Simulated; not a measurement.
**Geometry relaxation, with input and output: NiSi$_{2}$ (part 1 of 3)**

NiSi$_{2}$ (slab, 24 atoms in the cell), computed with DFT PBE+D3(BJ), scalar-relativistic, plane waves, PAW, no spin polarisation.

The structure derives from an entry of the Crystallography Open Database. The input holds or restrains some coordinates. It belongs to a series of runs on one base structure; here: clean slab, lower half held. Figures and captions count atoms from 1; the log counts them from 0 in places.

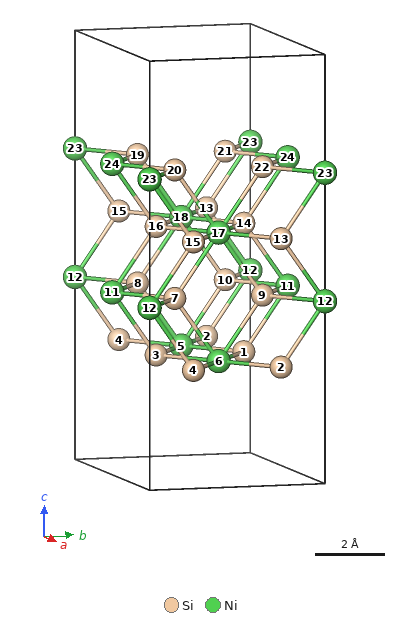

Figure 1. The structure as given in the input (ball-and-stick view of the cell of the calculation, with the vacuum cut short, seen slightly off an axis; atoms are numbered from 1 in the order of the input). An atom can appear more than once, as a periodic image. Near neighbours in the periodic cell (some may lie outside the picture): Si has 3 Ni at 2.33 Å; Ni has 6 Si at 2.33 Å; Si has 4 Ni at 2.33 Å; Ni has 8 Si at 2.33 Å.

## The input
```yaml
crystal:
  lattice:
    - [7.6106769998, 0.0, 0.0]
    - [0.0, 5.381561316, 0.0]
    - [0.0, 0.0, 22.7080077499]
  atoms:
    - { symbol: Si, position: [0.5, 0.75, 0.3743172934] }
    - { symbol: Si, position: [0.0, 0.75, 0.3743172934] }
    - { symbol: Si, position: [0.5, 0.25, 0.3743172934] }
    - { symbol: Si, position: [0.0, 0.25, 0.3743172934] }
    - { symbol: Ni, position: [0.25, 0.5, 0.3743172934] }
    - { symbol: Ni, position: [0.75, 0.5, 0.3743172934] }
    - { symbol: Si, position: [0.75, 0.25, 0.4581057645] }
    - { symbol: Si, position: [0.25, 0.25, 0.4581057645] }
    - { symbol: Si, position: [0.75, 0.75, 0.4581057645] }
    - { symbol: Si, position: [0.25, 0.75, 0.4581057645] }
    - { symbol: Ni, position: [0.5, 0.0, 0.4581057645] }
    - { symbol: Ni, position: [0.0, 0.0, 0.4581057645] }
    - { symbol: Si, position: [0.0, 0.75, 0.5418942355] }
    - { symbol: Si, position: [0.5, 0.75, 0.5418942355] }
    - { symbol: Si, position: [0.0, 0.25, 0.5418942355] }
    - { symbol: Si, position: [0.5, 0.25, 0.5418942355] }
    - { symbol: Ni, position: [0.75, 0.5, 0.5418942355] }
    - { symbol: Ni, position: [0.25, 0.5, 0.5418942355] }
    - { symbol: Si, position: [0.25, 0.25, 0.6256827066] }
    - { symbol: Si, position: [0.75, 0.25, 0.6256827066] }
    - { symbol: Si, position: [0.25, 0.75, 0.6256827066] }
    - { symbol: Si, position: [0.75, 0.75, 0.6256827066] }
    - { symbol: Ni, position: [0.0, 0.0, 0.6256827066] }
    - { symbol: Ni, position: [0.5, 0.0, 0.6256827066] }
basis:
  ecutwfc: 420
kpoints:
  mp_grid: { grid: [4, 6, 1] }
hamiltonian:
  xc: pbe
  dispersion: d3bj
scf:
  occupations: { method: gaussian, width: 0.1 }
output:
  forces: true
  eigenvalues: true
  write_density: true
  write_potential: true
  elf: true
  volumetric_format: npy
relax:
  adjacent_minimum: "off"
  f_tol: 0.03
  max_steps: 70
  constraints: [{ sites: [0, 1, 2, 3, 4, 5, 6, 7, 8, 9, 10, 11] }]
efield:
  axis: 3
  dipole_correction: true
  ramp_width: 0.04
```

Run as:
```bash
dft run input.yaml --threads 4 --pin off --max-ram 10240MiB --backend cpu --events-out ev --progress --plain --runs-dir out
```

## Output
```
Engine: dft, x86_64-unknown-linux-gnu
Pseudopotentials: kind: paw
Pseudopotential: Si, paw, valence charge 4, recommended cutoff 420 eV (normal), Si.paw
Pseudopotential: Ni, paw, valence charge 18, recommended cutoff 420 eV (normal), Ni.paw
Functional definition: PBE
  parameter kappa = 0.804
  parameter beta = 0.06672455060314922
  exchange = pbe_x(kappa = kappa, mu = beta*pi^2/3)
  correlation = pbe_c(beta = beta)
Crystal: 24 atoms, lattice volume = 930.059 Å³
Basis set: ecut = 420 eV, 18083 PW (Γ), exchange–correlation on 108×72×320 points (8 copies of the dense FFT grid, shifted against one another)
Bands: 128, of which v1, the nominal top of the filled ones, is band 104 counted from 1 (103 counted from 0)
Symmetry: 8 space group operations
k-points: 12 of 24
Non-local potential: Si, projectors of the file, l = 0: 2, l = 1: 2, l = 2: 2
Non-local potential: Ni, projectors of the file, l = 0: 3, l = 1: 2, l = 2: 3, l = 3: 1
PAW form: soft (Blöchl's): semilocal exchange-correlation on the pseudo side does not see the compensation charge
PAW one-centre angular grid: Si, 110 points (default); XC on 64 Gauss nodes
PAW one-centre angular grid: Ni, 590 points (default); XC on 64 Gauss nodes
Initial density: superposition of atomic densities (neutral atoms: chi_scale 0, normalization atom), corrected by the library's trained network
Initial wavefunctions: pseudopotential atomic-orbital guess
Functional: x = pbe(κ = 0.804, μ = 0.2195149727645171), c = pbe(β = 0.06672455060314922)
SCF iter   1: F=—  HF=-56900.995030 eV  |F-HF|=—  |Δ(HF+E_count)|=         —  Δρ=4.24e-3  dr2=1.37e-1  ethr=1.77e-3  p=0.000 e·Å  D=4.11e-14 V/Å  ΔV_dip=-0.00 eV  dr2_dipole=7.11e-8  V_vac-E_F(+/−)=4.62/4.62 eV  ⟨swp⟩=10.2  Hψ=8151  notcnv=0  defer=13
efield: sawtooth ramp at fractional position 0.9800 (placed from the atoms, in the widest stretch of the axis that holds none; the zero of the levels goes with the place), width 0.0400; the density the first Hamiltonian is built on has a dipole p = 0.000 e·Å; the dipole correction subtracts the counter field D = 4.11e-14 V/Å, which shifts the + side's vacuum level by -0.00 eV against the − side's; the planar-averaged density in the ramp window peaks in size at 2.5e-6 e/Å³
preconditioner: auto → LDOS  [metal: Δε(μ)=0.031 eV  Ē_g=6.755 eV  σ=0.100 eV  W_gap=0.17  n_scr=152 (ndim 8)  ℏωp=14.6 eV  f_vac=0.582  D(μ)=7.62/eV (n_scr^D=28)  β→1.0]
SCF iter   2: F=—  HF=-56900.994470 eV  |F-HF|=—  |Δ(HF+E_count)|=   5.59e-4  Δρ=5.35e-3  dr2=1.73e-1  ethr=6.58e-5  p=0.000 e·Å  D=1.42e-5 V/Å  ΔV_dip=-0.00 eV  dr2_dipole=2.22e-7  V_vac-E_F(+/−)=4.75/4.75 eV  ⟨swp⟩=2.9  Hψ=3847  notcnv=0  defer=179
SCF iter   3: F=—  HF=-56900.984349 eV  |F-HF|=—  |Δ(HF+E_count)|=   1.01e-2  Δρ=3.77e-3  dr2=8.46e-2  ethr=6.58e-5  p=-0.000 e·Å  D=-1.18e-5 V/Å  ΔV_dip=0.00 eV  dr2_dipole=3.62e-8  V_vac-E_F(+/−)=4.74/4.74 eV  ⟨swp⟩=2.2  Hψ=2575  notcnv=0  defer=179
SCF iter   4: F=—  HF=-56900.976120 eV  |F-HF|=—  |Δ(HF+E_count)|=   8.23e-3  Δρ=1.22e-3  dr2=9.86e-3  ethr=4.07e-5  p=-0.000 e·Å  D=-1.77e-6 V/Å  ΔV_dip=0.00 eV  dr2_dipole=2.41e-8  V_vac-E_F(+/−)=4.76/4.76 eV  ⟨swp⟩=2.2  Hψ=1699  notcnv=0  defer=179
SCF iter   5: F=—  HF=-56900.974736 eV  |F-HF|=—  |Δ(HF+E_count)|=   1.38e-3  Δρ=1.58e-4  dr2=1.40e-4  ethr=4.74e-6  p=-0.000 e·Å  D=-3.46e-7 V/Å  ΔV_dip=0.00 eV  dr2_dipole=8.21e-10  V_vac-E_F(+/−)=4.76/4.76 eV  ⟨swp⟩=2.0  Hψ=2036  notcnv=0  defer=136
SCF iter   6: F=—  HF=-56900.974790 eV  |F-HF|=—  |Δ(HF+E_count)|=   5.35e-5  Δρ=9.06e-5  dr2=5.29e-5  ethr=6.74e-8  p=0.000 e·Å  D=4.54e-7 V/Å  ΔV_dip=-0.00 eV  dr2_dipole=1.21e-9  V_vac-E_F(+/−)=4.76/4.76 eV  ⟨swp⟩=3.1  Hψ=3336  notcnv=0  defer=91
SCF iter   7: F=-56900.974804 eV  HF=-56900.974801 eV  |F-HF|=3.47e-6  |Δ(HF+E_count)|=   1.09e-5  Δρ=2.47e-5  dr2=4.25e-6  ethr=1.08e-8  p=0.000 e·Å  D=8.34e-8 V/Å  ΔV_dip=-0.00 eV  dr2_dipole=3.17e-13  V_vac-E_F(+/−)=4.76/4.76 eV  ⟨swp⟩=26.0  Hψ=18658  notcnv=0
SCF 1 converged in 7 iterations: F = -56900.974804 eV  dr2 = 4.25e-6
  greatest PAW one-centre occupation: 1.001 electrons in one spin orbital (limit 2), on the Ni atom at site 23 (counted from 0), in its partial waves of l = 1
relax step   1: F+E_penalty+E_count = -56900.97480404 eV  Δ(F+E_penalty+E_count) = +0.000e0 eV  max|allowed force component| = 1.064e0 eV/Å  Δτ_max = 0.0000 Å  (7 SCF iters, dr2 threshold 2.25e-5 eV, accepted)
Initial density: handed on by an earlier stage of this run
Initial wavefunctions: those handed on with the density
iter 1 solved again at ethr=1.04e-5 eV; its pass at ethr=3.10e-3 eV (dr2=2.16e-2 eV) is discarded
SCF iter   1: F=—  HF=-56901.110590 eV  |F-HF|=—  |Δ(HF+E_count)|=         —  Δρ=1.32e-3  dr2=2.19e-2  ethr=1.04e-5  p=0.000 e·Å  D=7.42e-7 V/Å  ΔV_dip=-0.00 eV  dr2_dipole=6.67e-4  V_vac-E_F(+/−)=4.76/4.76 eV  ⟨swp⟩=2.8  Hψ=4632  notcnv=0  defer=172
efield: sawtooth ramp at fractional position 0.9800 (handed on by an earlier solve), width 0.0400; the density the first Hamiltonian is built on has a dipole p = 0.000 e·Å; the dipole correction subtracts the counter field D = 7.42e-7 V/Å, which shifts the + side's vacuum level by -0.00 eV against the − side's; the planar-averaged density in the ramp window peaks in size at 1.3e-6 e/Å³
preconditioner: auto → LDOS  [metal: Δε(μ)=0.035 eV  Ē_g=6.767 eV  σ=0.100 eV  W_gap=0.20  n_scr=152 (ndim 8)  ℏωp=14.6 eV  f_vac=0.581  D(μ)=7.62/eV (n_scr^D=28)  β→1.0]
SCF iter   2: F=—  HF=-56901.109699 eV  |F-HF|=—  |Δ(HF+E_count)|=   8.92e-4  Δρ=1.30e-3  dr2=2.19e-2  ethr=1.04e-5  p=0.008 e·Å  D=1.49e-3 V/Å  ΔV_dip=-0.03 eV  dr2_dipole=1.30e-3  V_vac-E_F(+/−)=4.71/4.74 eV  ⟨swp⟩=2.1  Hψ=2455  notcnv=0  defer=172
SCF iter   3: F=—  HF=-56901.107085 eV  |F-HF|=—  |Δ(HF+E_count)|=   2.61e-3  Δρ=1.15e-3  dr2=7.69e-3  ethr=1.04e-5  p=0.007 e·Å  D=1.28e-3 V/Å  ΔV_dip=-0.03 eV  dr2_dipole=2.76e-5  V_vac-E_F(+/−)=4.72/4.75 eV  ⟨swp⟩=2.1  Hψ=2192  notcnv=0  defer=172
SCF iter   4: F=—  HF=-56901.106384 eV  |F-HF|=—  |Δ(HF+E_count)|=   7.01e-4  Δρ=1.49e-4  dr2=1.97e-4  ethr=3.70e-6  p=0.007 e·Å  D=1.41e-3 V/Å  ΔV_dip=-0.03 eV  dr2_dipole=1.11e-5  V_vac-E_F(+/−)=4.72/4.75 eV  ⟨swp⟩=2.8  Hψ=2364  notcnv=0  defer=172
SCF iter   5: F=-56901.106375 eV  HF=-56901.106390 eV  |F-HF|=1.54e-5  |Δ(HF+E_count)|=   6.06e-6  Δρ=6.05e-5  dr2=2.74e-5  ethr=3.40e-8  p=0.007 e·Å  D=1.43e-3 V/Å  ΔV_dip=-0.03 eV  dr2_dipole=1.60e-7  V_vac-E_F(+/−)=4.72/4.75 eV  ⟨swp⟩=23.8  Hψ=18825  notcnv=0
SCF 2 converged in 5 iterations: F = -56901.106375 eV  dr2 = 2.74e-5
relax step   2: F+E_penalty+E_count = -56901.10637466 eV  Δ(F+E_penalty+E_count) = -1.316e-1 eV  max|allowed force component| = 7.275e-1 eV/Å  Δτ_max = 0.0266 Å  (5 SCF iters, dr2 threshold 7.07e-5 eV, accepted)
SCF iter   1: F=—  HF=-56901.210596 eV  |F-HF|=—  |Δ(HF+E_count)|=         —  Δρ=5.60e-3  dr2=7.67e-1  ethr=1.53e-3  p=0.007 e·Å  D=1.43e-3 V/Å  ΔV_dip=-0.03 eV  dr2_dipole=1.74e-1  V_vac-E_F(+/−)=4.69/4.72 eV  ⟨swp⟩=4.1  Hψ=3921  notcnv=0  defer=139
efield: sawtooth ramp at fractional position 0.9800 (handed on by an earlier solve), width 0.0400; the density the first Hamiltonian is built on has a dipole p = 0.007 e·Å; the dipole correction subtracts the counter field D = 1.43e-3 V/Å, which shifts the + side's vacuum level by -0.03 eV against the − side's; the planar-averaged density in the ramp window peaks in size at 4.5e-6 e/Å³
preconditioner: auto → LDOS  [metal: Δε(μ)=0.020 eV  Ē_g=6.751 eV  σ=0.100 eV  W_gap=0.11  n_scr=152 (ndim 8)  ℏωp=14.6 eV  f_vac=0.580  D(μ)=7.99/eV (n_scr^D=28)  β→1.0]
SCF iter   2: F=—  HF=-56901.168948 eV  |F-HF|=—  |Δ(HF+E_count)|=   4.16e-2  Δρ=4.75e-3  dr2=2.59e-1  ethr=3.69e-4  p=0.055 e·Å  D=1.07e-2 V/Å  ΔV_dip=-0.24 eV  dr2_dipole=1.40e-2  V_vac-E_F(+/−)=4.48/4.73 eV  ⟨swp⟩=2.4  Hψ=2673  notcnv=0  defer=174
SCF iter   3: F=—  HF=-56901.132994 eV  |F-HF|=—  |Δ(HF+E_count)|=   3.60e-2  Δρ=4.24e-3  dr2=1.08e-1  ethr=1.25e-4  p=0.049 e·Å  D=9.61e-3 V/Å  ΔV_dip=-0.22 eV  dr2_dipole=6.00e-4  V_vac-E_F(+/−)=4.52/4.74 eV  ⟨swp⟩=2.2  Hψ=2414  notcnv=0  defer=174
SCF iter   4: F=—  HF=-56901.123896 eV  |F-HF|=—  |Δ(HF+E_count)|=   9.10e-3  Δρ=4.71e-4  dr2=1.37e-3  ethr=5.21e-5  p=0.050 e·Å  D=9.72e-3 V/Å  ΔV_dip=-0.22 eV  dr2_dipole=8.55e-8  V_vac-E_F(+/−)=4.52/4.74 eV  ⟨swp⟩=2.1  Hψ=2176  notcnv=0  defer=174
SCF iter   5: F=—  HF=-56901.124671 eV  |F-HF|=—  |Δ(HF+E_count)|=   7.75e-4  Δρ=2.77e-4  dr2=4.94e-4  ethr=6.60e-7  p=0.052 e·Å  D=1.00e-2 V/Å  ΔV_dip=-0.23 eV  dr2_dipole=3.38e-7  V_vac-E_F(+/−)=4.51/4.74 eV  ⟨swp⟩=3.0  Hψ=3181  notcnv=0  defer=168
SCF iter   6: F=—  HF=-56901.124787 eV  |F-HF|=—  |Δ(HF+E_count)|=   1.16e-4  Δρ=7.89e-5  dr2=4.36e-5  ethr=2.38e-7  p=0.052 e·Å  D=1.02e-2 V/Å  ΔV_dip=-0.23 eV  dr2_dipole=6.11e-7  V_vac-E_F(+/−)=4.50/4.74 eV  ⟨swp⟩=2.0  Hψ=1949  notcnv=0  defer=168
SCF iter   7: F=-56901.124839 eV  HF=-56901.124839 eV  |F-HF|=1.33e-8  |Δ(HF+E_count)|=   5.19e-5  Δρ=2.98e-5  dr2=6.39e-6  ethr=1.59e-8  p=0.053 e·Å  D=1.03e-2 V/Å  ΔV_dip=-0.23 eV  dr2_dipole=2.07e-8  V_vac-E_F(+/−)=4.50/4.74 eV  ⟨swp⟩=28.2  Hψ=19159  notcnv=0
SCF 3 converged in 7 iterations: F = -56901.124839 eV  dr2 = 6.39e-6
relax step   3: F+E_penalty+E_count = -56901.12483866 eV  Δ(F+E_penalty+E_count) = -1.846e-2 eV  max|allowed force component| = 7.990e-1 eV/Å  Δτ_max = 0.1286 Å  (7 SCF iters, dr2 threshold 3.31e-5 eV, accepted)
SCF iter   1: F=—  HF=-56901.268437 eV  |F-HF|=—  |Δ(HF+E_count)|=         —  Δρ=3.28e-3  dr2=3.05e-1  ethr=1.06e-3  p=0.053 e·Å  D=1.03e-2 V/Å  ΔV_dip=-0.23 eV  dr2_dipole=7.78e-2  V_vac-E_F(+/−)=4.53/4.76 eV  ⟨swp⟩=3.9  Hψ=3284  notcnv=0  defer=176
efield: sawtooth ramp at fractional position 0.9800 (handed on by an earlier solve), width 0.0400; the density the first Hamiltonian is built on has a dipole p = 0.053 e·Å; the dipole correction subtracts the counter field D = 1.03e-2 V/Å, which shifts the + side's vacuum level by -0.23 eV against the − side's; the planar-averaged density in the ramp window peaks in size at 4.3e-6 e/Å³
preconditioner: auto → LDOS  [metal: Δε(μ)=0.049 eV  Ē_g=6.744 eV  σ=0.100 eV  W_gap=0.27  n_scr=152 (ndim 8)  ℏωp=14.6 eV  f_vac=0.580  D(μ)=5.64/eV (n_scr^D=16)  β→1.0]
SCF iter   2: F=—  HF=-56901.255373 eV  |F-HF|=—  |Δ(HF+E_count)|=   1.31e-2  Δρ=2.68e-3  dr2=1.85e-1  ethr=1.47e-4  p=0.012 e·Å  D=2.41e-3 V/Å  ΔV_dip=-0.05 eV  dr2_dipole=3.48e-2  V_vac-E_F(+/−)=4.69/4.74 eV  ⟨swp⟩=2.1  Hψ=2588  notcnv=0  defer=183
SCF iter   3: F=—  HF=-56901.242790 eV  |F-HF|=—  |Δ(HF+E_count)|=   1.26e-2  Δρ=2.38e-3  dr2=3.43e-2  ethr=8.89e-5  p=0.030 e·Å  D=5.80e-3 V/Å  ΔV_dip=-0.13 eV  dr2_dipole=1.04e-6  V_vac-E_F(+/−)=4.60/4.74 eV  ⟨swp⟩=2.0  Hψ=2181  notcnv=0  defer=183
SCF iter   4: F=—  HF=-56901.239648 eV  |F-HF|=—  |Δ(HF+E_count)|=   3.14e-3  Δρ=3.80e-4  dr2=8.35e-4  ethr=1.65e-5  p=0.028 e·Å  D=5.53e-3 V/Å  ΔV_dip=-0.13 eV  dr2_dipole=9.31e-6  V_vac-E_F(+/−)=4.61/4.74 eV  ⟨swp⟩=2.1  Hψ=2292  notcnv=0  defer=183
SCF iter   5: F=—  HF=-56901.240042 eV  |F-HF|=—  |Δ(HF+E_count)|=   3.94e-4  Δρ=1.97e-4  dr2=2.33e-4  ethr=4.01e-7  p=0.028 e·Å  D=5.44e-3 V/Å  ΔV_dip=-0.12 eV  dr2_dipole=2.37e-6  V_vac-E_F(+/−)=4.62/4.74 eV  ⟨swp⟩=2.5  Hψ=2727  notcnv=0  defer=183
SCF iter   6: F=-56901.240025 eV  HF=-56901.240042 eV  |F-HF|=1.65e-5  |Δ(HF+E_count)|=   2.73e-7  Δρ=6.42e-5  dr2=3.49e-5  ethr=4.81e-8  p=0.028 e·Å  D=5.47e-3 V/Å  ΔV_dip=-0.12 eV  dr2_dipole=3.29e-6  V_vac-E_F(+/−)=4.61/4.74 eV  ⟨swp⟩=24.2  Hψ=19292  notcnv=0
SCF 4 converged in 6 iterations: F = -56901.240025 eV  dr2 = 3.49e-5
  Residual-converged pass: ⟨swp⟩=1.1  Hψ=1585  notcnv=0  max |occ|·‖R‖ = 6.9e-9 eV (tolerance 1.0e-8 eV)  dr2=3.49e-5  dr2_onsite=4.68e-6  max |Δocc| = 2.4e-11
relax step   4: F+E_penalty+E_count = -56901.24002525 eV  Δ(F+E_penalty+E_count) = -1.152e-1 eV  max|allowed force component| = 9.000e-2 eV/Å  Δτ_max = 0.0715 Å  (6 SCF iters, dr2 threshold 1.00e-4 eV, accepted)
```

A run of the PBE+D3(BJ) relaxation behind this (24 atoms in its input) took 2.5 min on 4 threads of Intel Xeon Platinum 8488C (Sapphire Rapids), with a peak memory of 3 GiB. The host was shared, and the program was a development build.
